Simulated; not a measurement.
# Li2O (Fm-3m): the equilibrium volume, part 2 of 2

Aim: the volume at which the pressure of Li2O (Fm-3m) vanishes.

DFT r²SCAN, scalar-relativistic, plane waves, PAW (the target; the first runs use scalar-relativistic PBE). The steps go on from the part before.

## Step 5: First run at r²SCAN

The input, input.yaml:

```yaml
crystal:
  lattice:
    - [0.0, 2.313110598, 2.313110598]
    - [2.313110598, 0.0, 2.313110598]
    - [2.313110598, 2.313110598, 0.0]
  atoms:
    - { symbol: Li, position: [0.25, 0.25, 0.25] }
    - { symbol: Li, position: [0.75, 0.75, 0.75] }
    - { symbol: O, position: [0.0, 0.0, 0.0] }
basis:
  ecutwfc: 500
  ecutrho_ratio: 4
kpoints:
  mp_grid: { grid: [8, 8, 8] }
hamiltonian:
  xc: r2scan
scf:
  occupations: { method: gaussian, width: 0.05 }
output:
  forces: true
  stress: true
  eigenvalues: true
```

Started as:

```bash
$ dft run input.yaml --threads 4 --pin off --max-ram 7168MiB --backend cpu --events-out ev --progress --plain --runs-dir out
```

Log, cut to the lines that bear on the results:

```text
Warning: RAYON_NUM_THREADS=4 ignored (pool sized by the plan → 4); use --threads N
[...]
Pseudopotentials: kind: paw
Pseudopotential: Li, paw, valence charge 3, recommended cutoff 500 eV (meta_gga), Li.paw
Pseudopotential: O, paw, valence charge 6, recommended cutoff 500 eV (meta_gga), O.paw
Functional definition: r2SCAN
[...]
Crystal: 3 atoms, lattice volume = 24.753 Å³
Basis set: ecut = 500 eV, 609 PW (Γ), exchange–correlation on 96×96×96 points (64 copies of the dense FFT grid, shifted against one another)
Bands: 10, of which v1, the nominal top of the filled ones, is band 6 counted from 1 (5 counted from 0)
Symmetry: 48 space group operations
Space group: Fm-3m (ITA 225), of the structure as read, at distance tolerance 2.9e-5 Å
k-points: 29 of 512
[...]
SCF iter   1: F=—  HF=-982.098551 eV  |F-HF|=—  |Δ(HF+E_count)|=         —  Δρ=6.80e-3  dr2=1.29e-2  dr2_τ=5.90e-2  ethr=1.77e-3  ⟨swp⟩=5.4  Hψ=1658  notcnv=0
[...]
SCF iter   6: F=-982.189201 eV  HF=-982.189201 eV  |F-HF|=2.51e-8  |Δ(HF+E_count)|=   2.29e-7  Δρ=2.46e-5  dr2=4.46e-8  dr2_τ=7.28e-9  ethr=8.33e-10  ⟨swp⟩=2.0  Hψ=1053  notcnv=0
[...]
SCF converged after 6 iterations
Free energy (F): -982.189201 eV
[...]
E sigma→0 (E₀):  -982.189201 eV
Fermi energy:    5.343602 eV
[...]
--- Forces (eV/Å), atoms counted from 1 ---
  atom   1  Li    -0.00000000     0.00000000    -0.00000000
  atom   2  Li    -0.00000000    -0.00000000    -0.00000000
  atom   3  O     -0.00000000    -0.00000000    -0.00000000
[...]
--- Stress (GPa, compression-positive) ---
       -2.832533      -0.000000       0.000000
       -0.000000      -2.832533       0.000000
        0.000000       0.000000      -2.832533
  P = ⅓ Tr σ = -2.8325 GPa (-28.325 kbar)
--- Band table (eV; the first three rows and the last of 29) ---
  k-point 0: bands = ["-41.6787", "-41.3654", "-13.8981", "2.4976", "2.4976", "2.4976", "8.4289", "15.5285", "15.5285", "15.5285"]
[...]
```

Run time: 4.5 s. Hardware: 4 threads of Intel Xeon at 2.50GHz (Skylake/Cascade Lake), shared host; peak memory 0.36 GiB.

In short: volume 8.251 Å³/atom, pressure -2.83 GPa, mesh gap 5.69 eV.

## Step 6: Stepping to 8.095 Å³/atom

input.yaml: that of step 5 with these lines changed.

```diff
@@ -2,5 +2,5 @@
   lattice:
-    - [0.0, 2.313110598, 2.313110598]
-    - [2.313110598, 0.0, 2.313110598]
-    - [2.313110598, 2.313110598, 0.0]
+    - [0.0, 2.2984580619, 2.2984580619]
+    - [2.2984580619, 0.0, 2.2984580619]
+    - [2.2984580619, 2.2984580619, 0.0]
   atoms:
```

Started as:

```bash
$ dft run input.yaml --threads 4 --pin off --max-ram 7168MiB --backend cpu --events-out ev --progress --plain --runs-dir out
```

Log, cut to the lines that bear on the results:

```text
Warning: RAYON_NUM_THREADS=4 ignored (pool sized by the plan → 4); use --threads N
[...]
[... 4 set-up lines as earlier in the session ...]
[...]
Crystal: 3 atoms, lattice volume = 24.285 Å³
Basis set: ecut = 500 eV, 609 PW (Γ), exchange–correlation on 96×96×96 points (64 copies of the dense FFT grid, shifted against one another)
Bands: 10, of which v1, the nominal top of the filled ones, is band 6 counted from 1 (5 counted from 0)
[... 2 set-up lines as earlier in the session ...]
k-points: 29 of 512
[...]
SCF iter   1: F=—  HF=-982.102796 eV  |F-HF|=—  |Δ(HF+E_count)|=         —  Δρ=6.79e-3  dr2=1.24e-2  dr2_τ=6.11e-2  ethr=1.77e-3  ⟨swp⟩=5.4  Hψ=1654  notcnv=0
[...]
SCF iter   6: F=-982.195304 eV  HF=-982.195304 eV  |F-HF|=3.70e-8  |Δ(HF+E_count)|=   1.79e-7  Δρ=2.76e-5  dr2=5.90e-8  dr2_τ=9.55e-9  ethr=8.33e-10  ⟨swp⟩=2.0  Hψ=1042  notcnv=0
[...]
SCF converged after 6 iterations
Free energy (F): -982.195304 eV
[...]
E sigma→0 (E₀):  -982.195304 eV
Fermi energy:    5.492589 eV
[...]
--- Forces (eV/Å), atoms counted from 1 ---
  atom   1  Li    -0.00000000    -0.00000000     0.00000000
  atom   2  Li     0.00000000    -0.00000000     0.00000000
  atom   3  O     -0.00000000     0.00000000    -0.00000000
[...]
--- Stress (GPa, compression-positive) ---
       -1.328413       0.000000      -0.000000
        0.000000      -1.328413      -0.000000
       -0.000000       0.000000      -1.328413
  P = ⅓ Tr σ = -1.3284 GPa (-13.284 kbar)
--- Band table (eV; the first three rows and the last of 29) ---
  k-point 0: bands = ["-41.5093", "-41.1761", "-13.8006", "2.6260", "2.6260", "2.6260", "8.7049", "15.7705", "15.7705", "15.7705"]
[...]
```

It took 3.4 s on 4 threads of Intel Xeon at 2.50GHz (Skylake/Cascade Lake), shared host; peak memory 0.36 GiB.

In short: volume 8.095 Å³/atom, pressure -1.33 GPa, mesh gap 5.73 eV.

## Step 7: Stepping to 7.970 Å³/atom

input.yaml: that of step 6 with these lines changed.

```diff
@@ -2,5 +2,5 @@
   lattice:
-    - [0.0, 2.2984580619, 2.2984580619]
-    - [2.2984580619, 0.0, 2.2984580619]
-    - [2.2984580619, 2.2984580619, 0.0]
+    - [0.0, 2.2865552083, 2.2865552083]
+    - [2.2865552083, 0.0, 2.2865552083]
+    - [2.2865552083, 2.2865552083, 0.0]
   atoms:
```

Started as:

```bash
$ dft run input.yaml --threads 4 --pin off --max-ram 7168MiB --backend cpu --events-out ev --progress --plain --runs-dir out
```

Log, cut to the lines that bear on the results:

```text
Warning: RAYON_NUM_THREADS=4 ignored (pool sized by the plan → 4); use --threads N
[...]
[... 4 set-up lines as earlier in the session ...]
[...]
Crystal: 3 atoms, lattice volume = 23.910 Å³
Basis set: ecut = 500 eV, 609 PW (Γ), exchange–correlation on 96×96×96 points (64 copies of the dense FFT grid, shifted against one another)
Bands: 10, of which v1, the nominal top of the filled ones, is band 6 counted from 1 (5 counted from 0)
[... 2 set-up lines as earlier in the session ...]
k-points: 29 of 512
[...]
SCF iter   1: F=—  HF=-982.102930 eV  |F-HF|=—  |Δ(HF+E_count)|=         —  Δρ=6.81e-3  dr2=1.22e-2  dr2_τ=6.30e-2  ethr=1.77e-3  ⟨swp⟩=5.2  Hψ=1654  notcnv=0
[...]
SCF iter   6: F=-982.196902 eV  HF=-982.196902 eV  |F-HF|=3.22e-8  |Δ(HF+E_count)|=   1.89e-7  Δρ=2.66e-5  dr2=5.22e-8  dr2_τ=9.02e-9  ethr=8.33e-10  ⟨swp⟩=2.0  Hψ=1049  notcnv=0
[...]
SCF converged after 6 iterations
Free energy (F): -982.196902 eV
[...]
E sigma→0 (E₀):  -982.196902 eV
Fermi energy:    5.616381 eV
[...]
--- Forces (eV/Å), atoms counted from 1 ---
  atom   1  Li    -0.00000000    -0.00000000     0.00000000
  atom   2  Li     0.00000000    -0.00000000     0.00000000
  atom   3  O     -0.00000000     0.00000000    -0.00000000
[...]
--- Stress (GPa, compression-positive) ---
       -0.013234       0.000000       0.000000
        0.000000      -0.013234       0.000000
       -0.000000      -0.000000      -0.013234
  P = ⅓ Tr σ = -0.0132 GPa (-0.132 kbar)
--- Band table (eV; the first three rows and the last of 29) ---
  k-point 0: bands = ["-41.3700", "-41.0197", "-13.7190", "2.7331", "2.7331", "2.7331", "8.9347", "15.9706", "15.9706", "15.9706"]
[...]
```

Wall time 3.4 s (4 threads of Intel Xeon at 2.50GHz (Skylake/Cascade Lake), shared host); peak memory 0.35 GiB.

Read off: volume 7.970 Å³/atom, pressure -0.01 GPa, gap on the mesh 5.77 eV.

## Step 8: Pressure against volume so far

```tsv
step	level	mesh	relaxed	volume (Å³/atom)	pressure (GPa)
2	PBE	8×8×8	nothing	8.448	-1.79
3	PBE	8×8×8	nothing	8.347	-0.90
4	PBE	8×8×8	nothing	8.251	-0.01
5	r²SCAN	8×8×8	nothing	8.251	-2.83
6	r²SCAN	8×8×8	nothing	8.095	-1.33
7	r²SCAN	8×8×8	nothing	7.970	-0.01
```

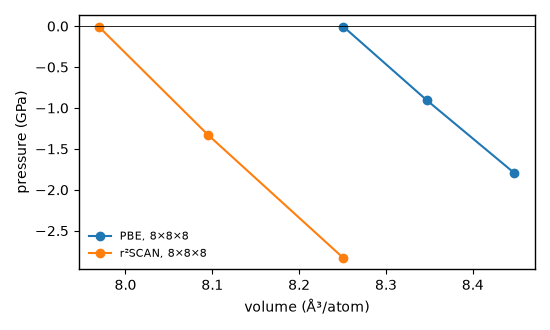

Pressure against volume, run by run.

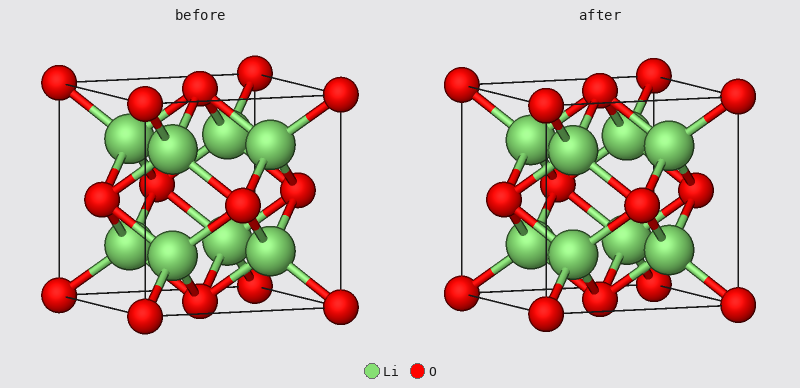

The structure before (left) and after (right), at one scale. Drawn in the start's conventional cell.

The cell before and after:

| cell as typed | before | after | change |
| --- | --- | --- | --- |
| a (Å) | 3.297 | 3.234 | -1.9 % |
| b (Å) | 3.297 | 3.234 | -1.9 % |
| c (Å) | 3.297 | 3.234 | -1.9 % |
| volume (Å³/atom) | 8.448 | 7.970 | -5.7 % |
| shortest distance (Å) | 2.019 | 1.980 | -1.9 % |
| space group | Fm-3m | Fm-3m | same |

## Step 9: What came out

What follows sums up all 2 parts. Changes of volume or cell count from the first structure of part 1.

```
         quantity                                                                      value
           volume                                                              7.970 Å³/atom
         pressure                                                                  -0.01 GPa
conventional cell  a = 4.573 Å, b = 4.573 Å, c = 4.573 Å, α = 90.00°, β = 90.00°, γ = 90.00°
  gap on the mesh                                                                    5.77 eV
```

**Reading.** Over the 6 runs shown the cell moved from 8.45 to 7.97 Å³/atom, a change of -5.7 %, where the pressure is zero within 0.01 GPa. r²SCAN puts the volume about 3 % below the PBE estimate.

The gaps are Kohn-Sham values of a semilocal functional, not quasiparticle or optical gaps. Such gaps usually fall short of the measured ones.
